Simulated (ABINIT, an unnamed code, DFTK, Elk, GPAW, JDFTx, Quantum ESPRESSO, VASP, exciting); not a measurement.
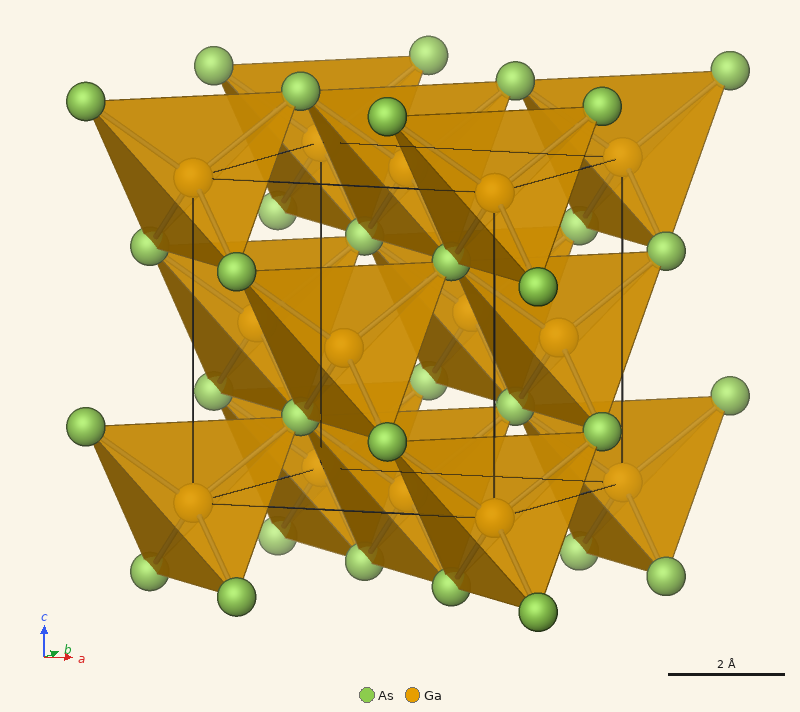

GaAs, zinc blende type, space group F-43m (No. 216), a = 5.654 Å, b = 5.654 Å, c = 5.654 Å, α = 90.00°, β = 90.00°, γ = 90.00°. View slightly off an axis, drawn as a polyhedral model. The parallelepiped is the conventional unit cell. A few atoms beyond the faces are included. The cell is a structure as deposited in the Crystallography Open Database.

One fixed geometry in nine programs or potential sets. Alike in all runs: functional PBE; k mesh 8 × 8 × 8 on the run's cell of 2 atoms; occupations fermi-dirac, width 0.05 eV; no spin polarisation; no spin-orbit coupling. A dash marks a pressure that wasn't computed or isn't reliable.

```tsv
program	gap (eV)	pressure (GPa)
exciting (all-electron)	0.51	-
VASP (PBE potentials, release 64 As, Ga_d)	?	?
JDFTx (PseudoDojo 0.5 standard)	0.52	3.4
ABINIT (JTH PAW PBE v2.0)	0.51	3.2
DFTK (PseudoDojo 0.4.1 standard)	0.52	3.4
unnamed code (unnamed-code PAW soft_1)	0.52	3.3
GPAW (PAW data 1.2.1)	0.59	4.3
Elk (all-electron)	0.52	-
Quantum ESPRESSO (SSSP 1.3 efficiency)	0.53	3.3
```

What does VASP (PBE potentials, release 64 As, Ga_d) give?

A gap of 0.52 eV and a pressure of 3.5 GPa. The other rows span 0.51 to 0.59 eV and 3.2 to 4.3 GPa.

Is this cell larger or smaller than the equilibrium cell of this functional?

Smaller: all pressures given are positive (3.2 to 4.3 GPa), so its volume would grow.

Gaps are the least found among the computed k-points, which can miss the band edges. Plane-wave pressures hold the error of each finite cutoff.

Run times:

- exciting: started by `OMP_NUM_THREADS=1 exciting_smp`.
- VASP: started by `mpirun -np 1 vasp_std > vasp.out`.
- JDFTx: started by `jdftx -c 1 -i GaAs.in -o GaAs.out`.
- ABINIT: started by `abinit run.abi > log 2>&1`.
- DFTK: started by `julia --threads=1 run.jl`.
- unnamed code: 1.8 s of wall time on 1 thread of an Intel Xeon at 2.3 GHz, started by `dft run input.yaml --threads 1 --pin off --max-ram 3584MiB --backend cpu --events-out ev --progress --plain --runs-dir out`.
- GPAW: started by `OMP_NUM_THREADS=1 python run.py`.
- Elk: started by `OMP_NUM_THREADS=4 elk`.
- Quantum ESPRESSO: started by `OMP_NUM_THREADS=1 pw.x -in pw.in > pw.out`.

Each time is that of a single run on a shared host, so it is rough. A time includes anything else that the run computed. The unnamed code was a development build. Quantum ESPRESSO was version 7.5.
